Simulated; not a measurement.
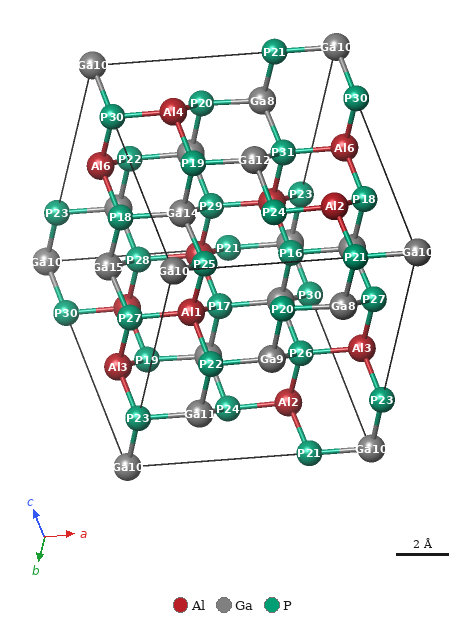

**Figure 1.** The structure of run A (ball-and-stick view of the cell of the calculation, seen at an oblique angle; atoms are numbered from 1 in the order of the input). An atom can appear more than once, as a periodic image.

# Two runs on Al$_{7}$Ga$_{8}$P$_{16}$

System: Al$_{7}$Ga$_{8}$P$_{16}$ (defect cell, 31 atoms in the cell, total charge −1).
Method of run A: DFT PBE, scalar-relativistic, plane waves, PAW, spin-polarised.

The structure derives from a Materials Project entry. Text and figures count atoms from 1; the logs count them from 0 in places.

### The input, run A
```yaml
crystal:
  lattice:
    - [0.0, -7.7921502839, -5.5019999428]
    - [0.0, 7.7921502839, -5.5019999428]
    - [7.7921502839, 0.0, 5.5019999428]
  atoms:
    - { symbol: Al, position: [0.2522253913, 0.4962541964, 0.25] }
    - { symbol: Al, position: [0.7462541964, 0.0022253913, 0.25] }
    - { symbol: Al, position: [0.0, 0.75, 0.25] }
    - { symbol: Al, position: [0.2537458036, 0.0037458036, 0.755971195] }
    - { symbol: Al, position: [0.5, 0.75, 0.75] }
    - { symbol: Al, position: [0.0, 0.25, 0.75] }
    - { symbol: Al, position: [0.7477746087, 0.4977746087, 0.744028805] }
    - { symbol: Ga, position: [0.7467619578, 0.2503866372, 0.00164618] }
    - { symbol: Ga, position: [0.5003866372, 0.4967619578, 0.00164618] }
    - { symbol: Ga, position: [0.0048842221, 0.0032380422, 0.0036246794] }
    - { symbol: Ga, position: [0.2532380422, 0.7548842221, 0.0036246794] }
    - { symbol: Ga, position: [0.4996133628, 0.0012595427, 0.4963753206] }
    - { symbol: Ga, position: [0.7487404573, 0.7451157779, 0.49835382] }
    - { symbol: Ga, position: [0.2512595427, 0.2496133628, 0.4963753206] }
    - { symbol: Ga, position: [-0.0048842221, 0.4987404573, 0.49835382] }
    - { symbol: P, position: [0.7403091104, 0.4903091104, 0.4898680235], spin: 0.5 }
    - { symbol: P, position: [0.4993441873, 0.7483601302, 0.4988683445] }
    - { symbol: P, position: [0.9983601302, 0.2493441873, 0.4988683445] }
    - { symbol: P, position: [0.2503159128, 1.0003159128, 0.5018559175] }
    - { symbol: P, position: [0.5004410869, 0.2504410869, 0.0101319765], spin: 0.5 }
    - { symbol: P, position: [0.7494917857, 1.0004758428, 0.0011316555] }
    - { symbol: P, position: [0.2504758428, 0.4994917857, 0.0011316555] }
    - { symbol: P, position: [0.9984599953, 0.7484599953, -0.0018559175] }
    - { symbol: P, position: [0.4995589131, 0.0096908896, 0.25], spin: 0.5 }
    - { symbol: P, position: [0.2596908896, 0.2495589131, 0.25], spin: 0.5 }
    - { symbol: P, position: [0.7496840872, 0.7515400047, 0.25] }
    - { symbol: P, position: [0.0015400047, 0.4996840872, 0.25] }
    - { symbol: P, position: [0.2505082143, 0.7516398698, 0.750984057] }
    - { symbol: P, position: [0.5006558127, 0.4995241572, 0.749015943] }
    - { symbol: P, position: [0.0016398698, 0.0005082143, 0.750984057] }
    - { symbol: P, position: [0.7495241572, 0.2506558127, 0.749015943] }
  host:
    lattice:
      - [3.896075142, 0.0, 0.0]
      - [0.0, 3.896075142, 0.0]
      - [0.0, 0.0, 5.5019999428]
    atoms:
      - { symbol: Al, position: [0.5, 0.5, 0.5] }
      - { symbol: Ga, position: [0.0, 0.0, 0.0] }
      - { symbol: P, position: [0.0, 0.5, 0.2511565544] }
      - { symbol: P, position: [0.5, 0.0, 0.7488434456] }
total_charge: -1
basis:
  ecutwfc: 420
  xc_grid: 2
kpoints:
  mp_grid: { grid: [1, 1, 1], shift: [0.0, 0.0, 0.0] }
hamiltonian:
  xc: pbe
scf:
  occupations: { method: gaussian, width: 0.01 }
output:
  forces: true
  stress: false
  eigenvalues: true
  populations: true
  charged_corrections:
    defect_position: [0.5, 0.25, 0.25]
    epsilon: [[11.5754, 0.0, 0.0], [0.0, 11.5754, 0.0], [0.0, 0.0, 11.6347]]
magnetization:
  spin_polarized: true
relax:
  adjacent_minimum: "off"
  f_tol: 0.025
  max_steps: 45
```

Command:
```bash
dft run input.yaml --threads 4 --pin off --max-ram 10240MiB --backend cpu --events-out ev --progress --plain --runs-dir out
```

Hardware: 4 threads of AMD EPYC (Zen 3), 189 GiB of memory available, shared host.

### Output, shortened to warnings, some set-up lines, iterations and results (run A)
```
Basis set: ecut = 420 eV, 13067 PW (Γ), exchange–correlation on 128×128×128 points (8 copies of the dense FFT grid, shifted against one another)
Symmetry: 8 space group operations
k-points: 1
Initial density: superposition of atomic densities (chi_scale 0.1, normalization cell)
[...]
SCF iter   1: F=—  HF=-46126.962532 eV  |F-HF|=—  |Δ(HF+E_count)|=         —  Δρ=2.34e-2 (↑2.34e-2 ↓2.32e-2)  dr2=2.08e1  dr2_m=3.98e-2  M=2.000 μB ∫|m|=2.069 μB  β_m=0.30  …
SCF iter   2: F=—  HF=-46123.302672 eV  |F-HF|=—  |Δ(HF+E_count)|=    3.66e0  Δρ=1.63e-2 (↑1.63e-2 ↓1.61e-2)  dr2=8.70e0  dr2_m=2.65e-2  M=2.000 μB ∫|m|=2.102 μB  β_m=0.30  …
SCF iter   3: F=—  HF=-46121.352589 eV  |F-HF|=—  |Δ(HF+E_count)|=    1.95e0  Δρ=5.84e-3 (↑5.84e-3 ↓5.61e-3)  dr2=6.60e-1  dr2_m=1.65e-2  M=2.000 μB ∫|m|=2.124 μB  β_m=0.30  …
SCF iter   4: F=—  HF=-46121.355839 eV  |F-HF|=—  |Δ(HF+E_count)|=   3.25e-3  Δρ=2.37e-3 (↑2.37e-3 ↓2.30e-3)  dr2=1.07e-1  dr2_m=9.66e-3  M=2.000 μB ∫|m|=2.137 μB  β_m=0.30  …
SCF iter   5: F=—  HF=-46121.378168 eV  |F-HF|=—  |Δ(HF+E_count)|=   2.23e-2  Δρ=1.20e-3 (↑1.20e-3 ↓1.16e-3)  dr2=1.32e-2  dr2_m=5.65e-3  M=2.000 μB ∫|m|=2.147 μB  β_m=0.30  …
[... 30 lines ...]
SCF iter   4: F=—  HF=-46121.452366 eV  |F-HF|=—  |Δ(HF+E_count)|=   3.17e-4  Δρ=9.34e-6 (↑8.89e-6 ↓9.34e-6)  dr2=2.05e-6  dr2_m=4.60e-8  M=2.000 μB ∫|m|=2.182 μB  β_m=0.78  …
SCF iter   5: F=—  HF=-46121.452368 eV  |F-HF|=—  |Δ(HF+E_count)|=   1.18e-6  Δρ=2.30e-6 (↑2.30e-6 ↓2.28e-6)  dr2=2.07e-7  dr2_m=1.98e-9  M=2.000 μB ∫|m|=2.182 μB  β_m=0.84  …
SCF iter   6: F=-46121.452368 eV  HF=-46121.452368 eV  |F-HF|=6.40e-10  |Δ(HF+E_count)|=   1.06e-7  Δρ=8.00e-7 (↑7.40e-7 ↓8.00e-7)  dr2=2.54e-8  dr2_m=1.67e-10  M=2.000 μB …
SCF 4 converged in 6 iterations: F = -46121.452368 eV  dr2 = 2.54e-8
relax step   4: F+E_penalty+E_count = -46121.45236771 eV  Δ(F+E_penalty+E_count) = -9.313e-4 eV  max|allowed force component| = 1.403e-2 eV/Å  Δτ_max = 0.0137 Å  (6 SCF …
SCF converged after 6 iterations
Magnetization: 2.0000 μB (104.0000 up, 102.0000 down)
Absolute magnetization: 2.1862 μB (∫|ρ↑−ρ↓|, with the PAW one-centre terms)
Spin contamination: 0.0064 ħ² per cell (⟨S²⟩ above its minimum at these occupations)
Per-site moments (μB) at R_I (Å): [(0.0067377270395511365, 0.9789561013090333), (0.006737727039551169, 0.9789561013090328), (0.004919129953068163, 0.9859550106860423), (0.006737727039551233, 0.9789561013090333), (0.0030910979453364976, 0.9812593624061089), (0.0030910979453365015, …
Free energy (F): -46121.452368 eV
Harris-Foulkes:  -46121.452368 eV  (|F-HF|=6.40e-10)
Internal energy: -46121.452368 eV  (E = F + TS)
E sigma→0 (E₀):  -46121.452368 eV
Fermi energy:    5.990064 eV
--- Per-component energies (eV) ---
  E_band       = -594.243740
  E_kinetic    = 2213.390882
  E_local      = -20909.178890  (includes V_loc(G=0)·N_el)
  E_nonlocal   = 4018.210003
  E_hartree    = 9584.759488
  E_xc         = -1816.875062
  E_vxc        = -1640.915968  (∫ρ·V_xc dr)
  E_paw        = -28297.927093  (= ΣΔE_a)
  E_vpaw       = -3445.273375  (= ΣTr[D̂ρ^β])
  E_aug_tail   = -0.000821  (compensation charges beyond the density's cutoff)
  E_ewald      = -10913.830875
  E_smearing   = -0.000000  (= −TS)
  E_closure    = -0.000000  (closes the sum)
  E_deformation_potential = -12.054604  (in the stress; not in F)
  Σ components = -46121.452368   (vs F -46121.452368, Δ=0.00e0)
--- Forces (eV/Å), atoms counted from 1 ---
  atom   1  Al    -0.00000000     0.00817313    -0.01286477
  atom   2  Al    -0.00000000    -0.00817313    -0.01286477
[...]
```

The input of run B differs as follows (lines with − go, lines with + come):
```diff
-    - { symbol: P, position: [0.7403091104, 0.4903091104, 0.4898680235], spin: 0.5 }
+    - { symbol: P, position: [0.7403091104, 0.4903091104, 0.4898680235], spin: 0.25 }
-    - { symbol: P, position: [0.5004410869, 0.2504410869, 0.0101319765], spin: 0.5 }
+    - { symbol: P, position: [0.5004410869, 0.2504410869, 0.0101319765], spin: 0.25 }
-    - { symbol: P, position: [0.4995589131, 0.0096908896, 0.25], spin: 0.5 }
-    - { symbol: P, position: [0.2596908896, 0.2495589131, 0.25], spin: 0.5 }
+    - { symbol: P, position: [0.4995589131, 0.0096908896, 0.25], spin: 0.25 }
+    - { symbol: P, position: [0.2596908896, 0.2495589131, 0.25], spin: 0.25 }
-total_charge: -1
```

What does this change do to the results?

The total energies belong to different systems, so their difference says nothing on which is more stable or more accurate. The gap on the mesh goes from 0.15 to 0.37 eV. The net moment of the cell goes from 2.00 to 3.00 μB. A charged cell is computed with a uniform neutralising background, so its energy and pressure depend on the cell and aren't those of a real crystal. The SCF takes 14 iterations over all geometry steps against 32. On the same kind of shared host run B took about 0.47 times as long.

### Output, shortened to warnings, some set-up lines, iterations and results (run B)
```
Basis set: ecut = 420 eV, 13067 PW (Γ), exchange–correlation on 128×128×128 points (8 copies of the dense FFT grid, shifted against one another)
Symmetry: 8 space group operations
k-points: 1
Initial density: superposition of atomic densities (chi_scale 0.1, normalization cell)
[...]
SCF iter   1: F=—  HF=-46131.607067 eV  |F-HF|=—  |Δ(HF+E_count)|=         —  Δρ=2.36e-2 (↑2.36e-2 ↓2.17e-2)  dr2=1.70e1  dr2_m=1.23e-1  M=3.000 μB ∫|m|=3.007 μB  β_m=1.00  …
SCF iter   2: F=—  HF=-46129.130454 eV  |F-HF|=—  |Δ(HF+E_count)|=    2.48e0  Δρ=1.63e-2 (↑1.63e-2 ↓1.59e-2)  dr2=7.84e0  dr2_m=7.54e-3  M=3.000 μB ∫|m|=3.101 μB  β_m=1.00  …
SCF iter   3: F=—  HF=-46127.413996 eV  |F-HF|=—  |Δ(HF+E_count)|=    1.72e0  Δρ=4.72e-3 (↑4.72e-3 ↓4.64e-3)  dr2=5.68e-1  dr2_m=9.21e-4  M=3.000 μB ∫|m|=3.140 μB  β_m=0.30  …
SCF iter   4: F=—  HF=-46127.379725 eV  |F-HF|=—  |Δ(HF+E_count)|=   3.43e-2  Δρ=2.05e-3 (↑2.05e-3 ↓2.03e-3)  dr2=1.08e-1  dr2_m=3.06e-4  M=3.000 μB ∫|m|=3.145 μB  β_m=1.00  …
SCF iter   5: F=—  HF=-46127.404553 eV  |F-HF|=—  |Δ(HF+E_count)|=   2.48e-2  Δρ=8.32e-4 (↑8.20e-4 ↓8.32e-4)  dr2=1.73e-2  dr2_m=1.71e-5  M=3.000 μB ∫|m|=3.159 μB  β_m=0.30  …
[... 8 lines ...]
SCF iter   2: F=—  HF=-46127.421428 eV  |F-HF|=—  |Δ(HF+E_count)|=   6.21e-7  Δρ=7.34e-6 (↑6.85e-6 ↓7.34e-6)  dr2=1.51e-6  dr2_m=4.17e-9  M=3.000 μB ∫|m|=3.162 μB  β_m=0.40  …
SCF iter   3: F=—  HF=-46127.421429 eV  |F-HF|=—  |Δ(HF+E_count)|=   9.11e-7  Δρ=4.22e-6 (↑3.89e-6 ↓4.22e-6)  dr2=5.78e-7  dr2_m=1.69e-9  M=3.000 μB ∫|m|=3.162 μB  β_m=0.70  …
SCF iter   4: F=-46127.421430 eV  HF=-46127.421430 eV  |F-HF|=2.25e-8  |Δ(HF+E_count)|=   8.97e-7  Δρ=7.19e-7 (↑7.04e-7 ↓7.19e-7)  dr2=1.84e-8  dr2_m=2.14e-11  M=3.000 μB …
SCF 2 converged in 4 iterations: F = -46127.421430 eV  dr2 = 1.84e-8
relax step   2: F+E_penalty+E_count = -46127.42143023 eV  Δ(F+E_penalty+E_count) = -3.166e-6 eV  max|allowed force component| = 1.464e-2 eV/Å  Δτ_max = 0.0000 Å  (4 SCF …
SCF converged after 4 iterations
Magnetization: 3.0000 μB (104.0000 up, 101.0000 down)
Absolute magnetization: 3.1667 μB (∫|ρ↑−ρ↓|, with the PAW one-centre terms)
Spin contamination: 0.0100 ħ² per cell (⟨S²⟩ above its minimum at these occupations)
Per-site moments (μB) at R_I (Å): [(0.005557712427327945, 0.9809100446629453), (0.005557712427328061, 0.9809100446629448), (0.008520249806335046, 0.9869807655031726), (0.005557712427328094, 0.9809100446629451), (0.004993171153746288, 0.9851554644843408), (0.004993171153746257, 0.9851554644843408), …
Free energy (F): -46127.421430 eV
Harris-Foulkes:  -46127.421430 eV  (|F-HF|=2.25e-8)
Internal energy: -46127.421430 eV  (E = F + TS)
E sigma→0 (E₀):  -46127.421430 eV
Fermi energy:    5.827471 eV
--- Per-component energies (eV) ---
  E_band       = -600.869191
  E_kinetic    = 2200.755272
  E_local      = -20940.444305  (includes V_loc(G=0)·N_el)
  E_nonlocal   = 4015.820570
  E_hartree    = 9598.428039
  E_xc         = -1807.169285
  E_vxc        = -1628.346761  (∫ρ·V_xc dr)
  E_paw        = -28297.683361  (= ΣΔE_a)
  E_vpaw       = -3445.504087  (= ΣTr[D̂ρ^β])
  E_aug_tail   = -0.000806  (compensation charges beyond the density's cutoff)
  E_ewald      = -10897.127555
  E_smearing   = -0.000000  (= −TS)
  E_closure    = -0.000000  (closes the sum)
  Σ components = -46127.421430   (vs F -46127.421430, Δ=0.00e0)
--- Forces (eV/Å), atoms counted from 1 ---
  atom   1  Al    -0.00000000     0.00703042    -0.00715872
  atom   2  Al    -0.00000000    -0.00703042    -0.00715872
  atom   3  Al    -0.00000000     0.00000000     0.00000000
[...]
```

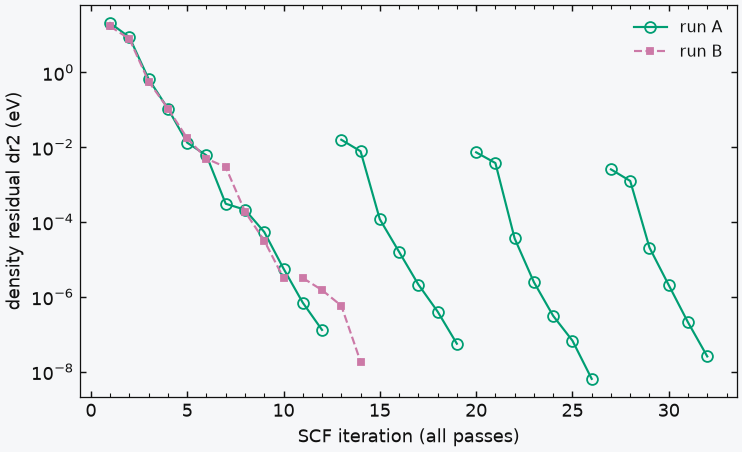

**Figure 2.** Convergence of the two runs: density residual dr2 against the SCF iteration. A break in a curve parts two SCF passes. Run A takes 32 iterations in all, and run B takes 14.

### The two runs side by side

```tsv
quantity	run A	run B
outcome	converged	converged
free energy per atom (eV)	−1487.7888	−1487.9813
gap on the mesh (eV)	0.15	0.37
net moment of the cell (μB)	2.00	3.00
absolute moment of the cell (μB)	2.19	3.17
largest force (eV/Å)	0.015	0.015
SCF iterations	32	14
irreducible k-points	1	1
wall time (shared host)	2.1 min	58 s
```

For both runs: The k-point mesh is coarse (a preliminary or cheap run), so energies and forces are approximate. So coarse a mesh can miss the band edges, so the true gap of this method can be much smaller, or zero. For run A: The cell is charged and computed with a neutralising background, so its energy and pressure depend on the cell and aren't those of a real crystal.
